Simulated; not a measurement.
# Energy of TaAs along an even scaling of the cell

System: TaAs (I4₁md, 4 atoms in the cell).
Method: Kohn-Sham DFT of a periodic cell, LDA, built-in PAW, no spin polarisation.

The 6 runs differ only in the geometry, by an even scaling of the cell at fixed fractional positions. The structure derives from a Materials Project entry.

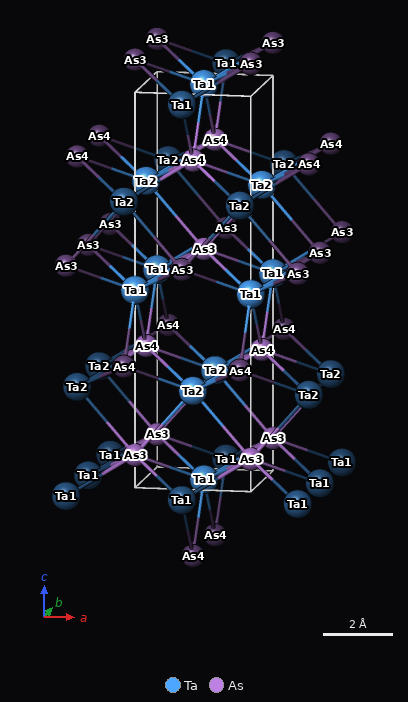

Figure 1. The structure of run 4 (ball-and-stick view of the cell 2 times as large as that of the calculation, set on its symmetry axes, seen slightly off an axis; neighbours outside the cell are drawn fainter; atoms are numbered from 1 in the order of the input).

## Input of run 4
```yaml
crystal:
  lattice:
    - [-1.7218133622, 1.7218133622, 5.8679415361]
    - [1.7218133622, -1.7218133622, 5.8679415361]
    - [1.7218133622, 1.7218133622, -5.8679415361]
  atoms:
    - { symbol: Ta, position: [0.4999673, 0.4999673, 0.0] }
    - { symbol: Ta, position: [0.2499673, 0.7499673, 0.5] }
    - { symbol: As, position: [0.08263212, 0.08263212, 0.0] }
    - { symbol: As, position: [0.83263212, 0.33263212, 0.5] }
hamiltonian:
  xc: lda
  pseudopotentials: { kind: paw }
kpoints:
  mp_grid: { grid: [11, 11, 11] }
scf:
  occupations: { method: fermi_dirac, width: 0.05 }
output:
  forces: true
  stress: true
  eigenvalues: true
```

Command:
```bash
dft run input.yaml --threads 2 --pin off --max-ram 5632MiB --backend cpu --events-out ev --progress --plain --runs-dir out
```

Lattice vectors (Å) and fractional positions of run 4:
```
  -1.721813    1.721813    5.867942
   1.721813   -1.721813    5.867942
   1.721813    1.721813   -5.867942
Ta  0.499967  0.499967 -0.000000
Ta  0.249967  0.749967  0.500000
As  0.082632  0.082632  0.000000
As  0.832632  0.332632  0.500000
```

Run 5 differs from it as follows:
```diff
-    - [-1.7218133622, 1.7218133622, 5.8679415361]
-    - [1.7218133622, -1.7218133622, 5.8679415361]
-    - [1.7218133622, 1.7218133622, -5.8679415361]
+    - [-1.733216432, 1.733216432, 5.9068032086]
+    - [1.733216432, -1.733216432, 5.9068032086]
+    - [1.733216432, 1.733216432, -5.9068032086]
```

## Results, with one run withheld

| run | volume per atom (Å³) | free energy per atom, from the lowest run given (meV) | pressure (GPa) |
| --- | --- | --- | --- |
| 1 | 16.353 | 4.66 | 4.41 |
| 2 | 16.700 | 0.00 | −0.03 |
| 3 | 17.048 | 4.46 | −4.00 |
| 4 | 17.396 | 17.06 | −7.54 |
| 5 | 17.744 | ? | ? |
| 6 | 18.092 | 63.31 | −13.53 |

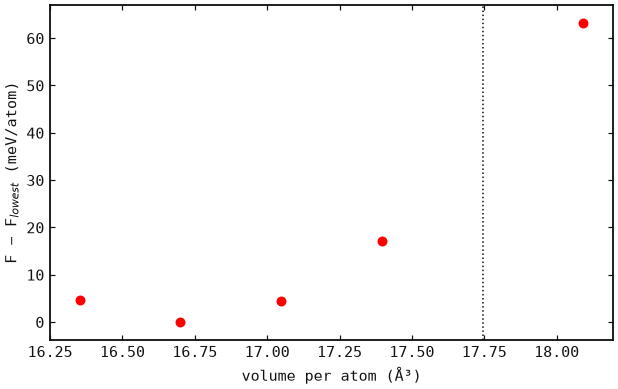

Figure 2. Free energy per atom of the runs given; the dotted line marks run 5.

Fit the runs given and predict run 5.

A cubic polynomial in V^(−2/3) (the Birch–Murnaghan form), fitted to the 5 runs given, misses them by under 0.01 meV per atom. With x = V^(−2/3) − 0.15066 Å⁻², it reads F = 5.8522 − 4842.1 x + 9.9811e+05 x² + 1.6081e+06 x³ (meV per atom). At run 5 it gives 36.94 meV per atom, and the run itself gives 36.94. The slope of the fit gives a pressure −dF/dV of −10.70 GPa there, and the run prints −10.71 GPa. The fit has its minimum at 16.698 Å³ per atom, where V d²F/dV² gives 202 GPa. Cell shape and fractional positions are held, so this is the stiffness under even scaling; the relaxed bulk modulus wasn't computed.

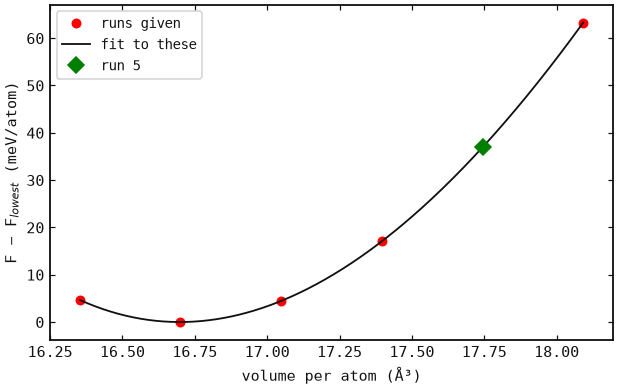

Figure 3. The fit and the withheld run.

## Output, shortened to warnings, some set-up lines, iterations and results (run 5)
```
Basis set: ecut = 420 eV, 1395 PW (Γ), FFT grids on a1+a3, a2+a3, a3
Symmetry: 8 space group operations
k-points: 126 of 1331 (time reversal used)
Initial density: superposition of atomic densities (neutral atoms: chi_scale 0, normalization atom), corrected by the library's trained network
[...]
SCF iter   1: F=—  HF=-28914.956926 eV  |F-HF|=—  |Δ(HF+E_count)|=         —  Δρ=8.67e-3  dr2=3.57e-2  ethr=1.77e-3  ⟨swp⟩=5.9  Hψ=17100  notcnv=0
SCF iter   2: F=—  HF=-28914.950334 eV  |F-HF|=—  |Δ(HF+E_count)|=   6.59e-3  Δρ=4.99e-3  dr2=1.27e-2  ethr=6.38e-5  ⟨swp⟩=1.0  Hψ=5292  notcnv=0
SCF iter   3: F=—  HF=-28914.947066 eV  |F-HF|=—  |Δ(HF+E_count)|=   3.27e-3  Δρ=6.43e-4  dr2=3.27e-4  ethr=2.26e-5  ⟨swp⟩=2.0  Hψ=5391  notcnv=0
SCF iter   4: F=—  HF=-28914.946923 eV  |F-HF|=—  |Δ(HF+E_count)|=   1.42e-4  Δρ=1.21e-4  dr2=1.18e-5  ethr=5.85e-7  ⟨swp⟩=2.0  Hψ=7487  notcnv=0
SCF iter   5: F=—  HF=-28914.946923 eV  |F-HF|=—  |Δ(HF+E_count)|=   6.95e-7  Δρ=5.79e-5  dr2=3.36e-6  ethr=2.11e-8  ⟨swp⟩=2.0  Hψ=7487  notcnv=0
SCF iter   6: F=—  HF=-28914.946917 eV  |F-HF|=—  |Δ(HF+E_count)|=   5.71e-6  Δρ=2.90e-5  dr2=5.81e-7  ethr=5.99e-9  ⟨swp⟩=2.0  Hψ=7484  notcnv=0
SCF iter   7: F=-28914.946917 eV  HF=-28914.946917 eV  |F-HF|=4.48e-9  |Δ(HF+E_count)|=   8.08e-8  Δρ=4.54e-6  dr2=1.44e-8  ethr=1.79e-10  ⟨swp⟩=4.9  Hψ=15625  notcnv=0
SCF 1 converged in 7 iterations: F = -28914.946917 eV  dr2 = 1.44e-8
SCF converged after 7 iterations
Free energy (F): -28914.946917 eV
Harris-Foulkes:  -28914.946917 eV  (|F-HF|=4.48e-9)
Internal energy: -28914.942042 eV  (E = F + TS)
E sigma→0 (E₀):  -28914.944479 eV
Entropy (-TS):   -0.004875 eV (-1.219 meV/atom)
Fermi energy:    16.299397 eV
--- Per-component energies (eV) ---
  E_band       = -593.610874
  E_kinetic    = 942.647637
  E_local      = -4135.890502  (includes V_loc(G=0)·N_el)
  E_nonlocal   = -1289.384984
  E_hartree    = 2122.629638
  E_xc         = -593.572594
  E_vxc        = -570.064653  (∫ρ·V_xc dr)
  E_paw        = -19807.320704  (= ΣΔE_a)
  E_vpaw       = 213.819455  (= ΣTr[D̂ρ^β])
  E_aug_tail   = 0.000302  (compensation charges beyond the density's cutoff)
  E_ewald      = -6158.719099
  E_core_change = 4.668266  (= ΣΔE_core)
  E_smearing   = -0.004875  (= −TS)
  E_closure    = -0.000000  (closes the sum)
  Σ components = -28914.946917   (vs F -28914.946917, Δ=0.00e0)
--- Forces (eV/Å), atoms counted from 1 ---
  atom   1  Ta    -0.00000000     0.00000000     0.00824240
  atom   2  Ta     0.00000000    -0.00000000     0.00824240
  atom   3  As     0.00000000     0.00000000    -0.00824881
  atom   4  As    -0.00000000    -0.00000000    -0.00824881
  max |Σ_I F_I| component: 1.28e-5 eV/Å
--- Stress (GPa, compression-positive) ---
      -10.872721       0.000000      -0.000000
        0.000000     -10.872721      -0.000000
       -0.000000      -0.000000     -10.375260
  P = ⅓ Tr σ = -10.7069 GPa (-107.069 kbar)
```

Notes: Spin–orbit coupling is left out, which matters for Ta.

Timing: 6 timed runs behind this (LDA single point; inputs of 4 atoms) took 12 to 15 s of wall time each (median 13 s), on 2 threads of Arm Neoverse V1. The hosts were shared with other jobs. The program was a development build.
